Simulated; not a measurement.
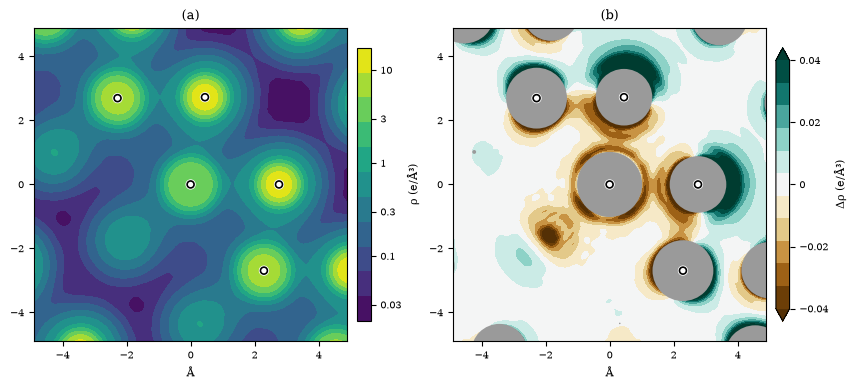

A point defect in Te2Mo, in a 54-site supercell (relaxed): (a) valence pseudo-density and (b) its difference from the perfect crystal, on a plane through the defect site (centre) and two of its neighbours; periodic copies of the defect may show near the edges. Circles mark nuclei; grey discs cover the cores in (b).

Host space group P6_3/mmc; k mesh 3×3×1, Gaussian smearing of 0.05 eV; spin-polarised. The defect started at one place with small seeded moments; other sites and spin states weren't tried.

Computed with an electronic-structure code, DFT PBE, scalar-relativistic, plane waves, PAW.

Question: Which defect is it: a tellurium vacancy, interstitial Li or Ta on a molybdenum site?

Answer: Ta on a molybdenum site: the site holds an atom whose density differs from that of its host twins. Counted by group (filled d shells left out), the cell holds 1 valence electron fewer than the perfect one, and no moment. The electron count is odd, yet no moment remains: both spins share partly filled bands (by smearing, or filled at some k-points only), which isn't shown to be the ground state.

Run times: 4.1 min (neutral defect) and 10 s (perfect supercell), on 8 threads of Intel(R) Xeon(R) 6975P-C (Granite Rapids) (shared host).
